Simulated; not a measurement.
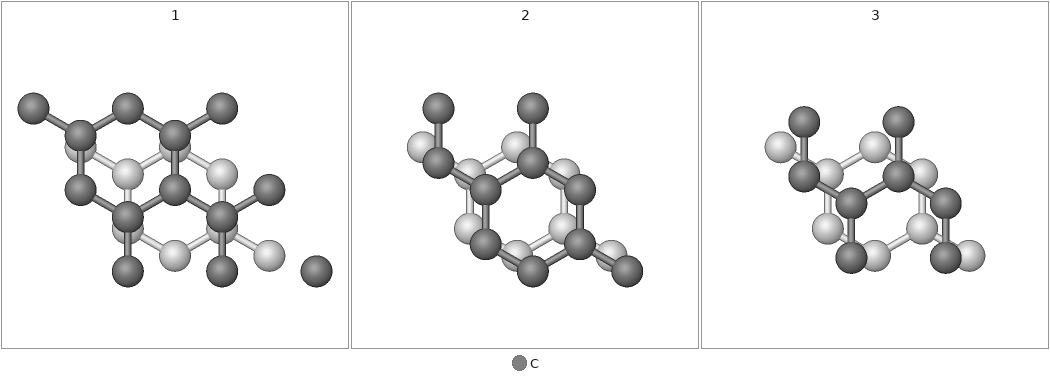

A bilayer of two C sheets, the upper one turned by 180 degrees about the normal (4 atoms in the cell). The upper layer of a bilayer is slid over the lower one; relaxed at each slide: nothing; the origin of the map has C3 above C1; the distance between the facing planes is held at 3.46 Å. Places are given modulo a cell vector. The map is drawn in real space over the plane of the slide. Grid: 6 × 6 points; 7 points were computed and 29 follow by symmetry. All energies are given in meV/Å² relative to the lowest grid point. At a held distance the lowest stacking need not be the one that binds best once the distance relaxes. These are results of DFT PBE+D3(BJ), scalar-relativistic, plane waves, PAW, not measurements. Settings: cutoff 420 eV, k-mesh 15×15×1, gaussian smearing 0.1 eV, no spin polarisation.

The numbered pictures are structures from this grid. They are seen from 5° off the normal. The lower layer is drawn fainter.

Rank them by energy, lowest first.

Answer. 1, at (2/6, 4/6) of the cell vectors: 0.00 meV/Å²; 3, at (4/6, 5/6) of the cell vectors: 0.26 meV/Å²; 2, at (4/6, 0/6) of the cell vectors: 0.82 meV/Å².

The map, with the structures marked:

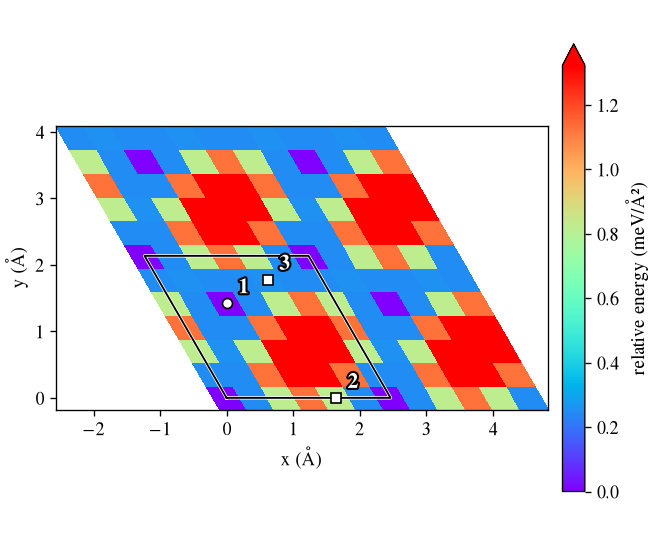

The picture shows one coloured cell a grid point, the outline of one cell of the 2 × 2 shown, one colour for all values above the top of the scale.

PAW datasets: the set soft_1.

Run time: the run behind this (4 atoms in its input) took 71 s (wall time) on one thread of Arm Neoverse V1. Command: `dft run input.yaml --threads 1 --pin off --max-ram 3072MiB --backend cpu --events-out ev --progress --plain --runs-dir out`. The host was shared, so the time is rough. The program was a development build.
